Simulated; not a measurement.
## Electronic structure of SrMnPF in real space

Input file:

```
crystal:
  lattice:
    - [4.1026046597, 0.0, 0.0]
    - [0.0, 4.1026046597, 0.0]
    - [0.0, 0.0, 8.9833672989]
  atoms:
    - { symbol: Sr, position: [0.0, 0.5, 0.8452012468] }
    - { symbol: Sr, position: [0.5, 0.0, 0.1547987532] }
    - { symbol: Mn, position: [0.5, 0.5, 0.5], spin: 4.42 }
    - { symbol: Mn, position: [0.0, 0.0, 0.5], spin: 4.42 }
    - { symbol: P, position: [0.0, 0.5, 0.3403054344] }
    - { symbol: P, position: [0.5, 0.0, 0.6596945656] }
    - { symbol: F, position: [0.5, 0.5, 0.0] }
    - { symbol: F, position: [0.0, 0.0, 0.0] }
basis:
  ecutwfc: 500
kpoints:
  mp_grid: { grid: [10, 10, 4] }
hamiltonian:
  xc: r2scan
scf:
  occupations: { method: gaussian, width: 0.1 }
output:
  forces: true
  stress: true
  eigenvalues: true
  populations: true
  write_density: true
  write_potential: true
  elf: true
  volumetric_format: npy
magnetization:
  spin_polarized: true
relax:
  adjacent_minimum: "off"
  f_tol: 0.01
  max_steps: 80
  cell: { stress_tol: 0.05 }
```

Launched as:

```sh
dft run input.yaml --threads 1 --pin off --max-ram 2560MiB --backend cpu --events-out ev --progress --plain --runs-dir out
```

Below, planes, directions and counts refer to the conventional cell (a = 4.09 Å, b = 4.09 Å, c = 9.00 Å, α = 90.00°, β = 90.00°, γ = 90.00°).

The fields are those of the run's last geometry, not of the input's.

Space group P4/nmm; a cell that goes back to a database of computed crystals (as listed there, or changed since), not necessarily the ambient phase; started from the database_129 prototype, which need not be the ambient phase; the SCF solution may not be the lowest one; the program warned that another magnetic order may lie lower; spin-polarised.

Theory: DFT r2SCAN, scalar-relativistic, plane waves, PAW.

The density is the valence pseudo-density of a PAW calculation; it isn't the true density close to the nuclei.

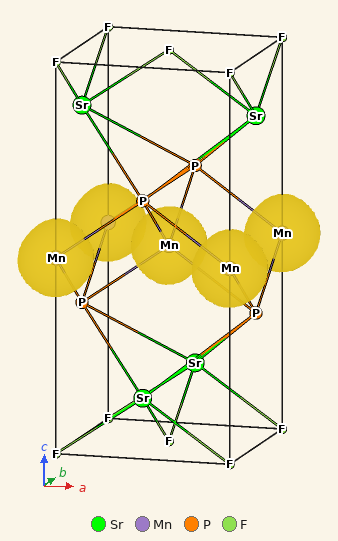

Figure 1. Isosurfaces of the magnetisation density (up minus down) at +0.3 (yellow) and −0.3 e/Å³ (cyan), seen slightly off an axis. Sticks mark near contacts.

Question: Describe the spin distribution.

Answer: The largest spin moments sit on Mn: +4.0 μB (×2) in one cell of 8 atoms: parallel moments (a ferromagnetic arrangement) in this solution. The cell of the calculation (8 atoms) carries 9.0 μB of net spin moment. Only one sign reaches the isovalue.

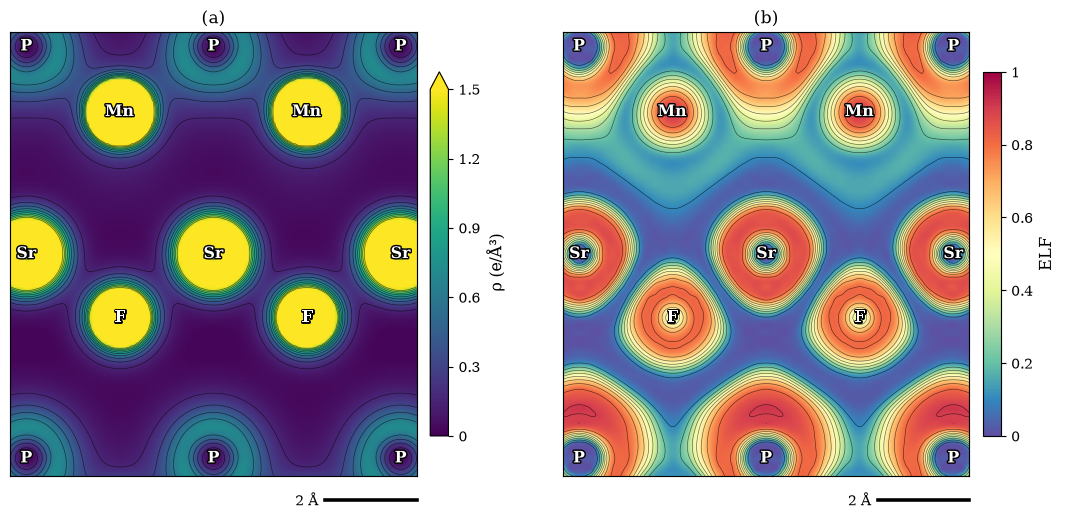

Figure 2. (a) valence pseudo-density; (b) electron localisation function on the (100) plane of the conventional cell.

Question: What do the fields say about this system?

Answer: The section cuts through Sr, Mn, P and F sites. Sr–F (2.48 Å): ρ at the midpoint is about 0.24 e/Å³; the ELF is about 0.05 at the midpoint: no shared electron pair shows on this line. Mn–P (2.49 Å): ρ is about 0.4 e/Å³ halfway; the ELF peaks at about 0.80 in the valence shell of P, 0.9 Å from its nucleus, and is about 0.50 at the midpoint. Between the atoms the lowest density in this plane is 0.02 e/Å³. The features right at Sr and Mn lie inside the PAW spheres, where the map follows smoothed inner orbitals and isn't to be read closely.

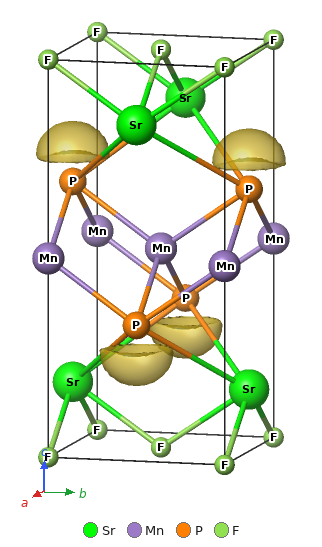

Figure 3. Isosurface of the electron localisation function at 0.85 (yellow), seen slightly off an axis. Only the valence region is drawn (cores and ρ < 0.01 e/Å³ removed). Sticks mark near contacts.

Question: Describe the localisation domains.

Answer: At this value the surface marks out two lobes on P, pointing away from the bonds (non-bonding electrons), counted in one cell of 8 atoms. Regions shared between cells count once.

Timing: the r2SCAN cell relaxation behind this (8 atoms in its input) needed 19 min of wall time on one thread of AMD EPYC 7R43 (Zen 3), with a peak memory of 1.3 GiB. The host was shared with other jobs. The program was a development build.
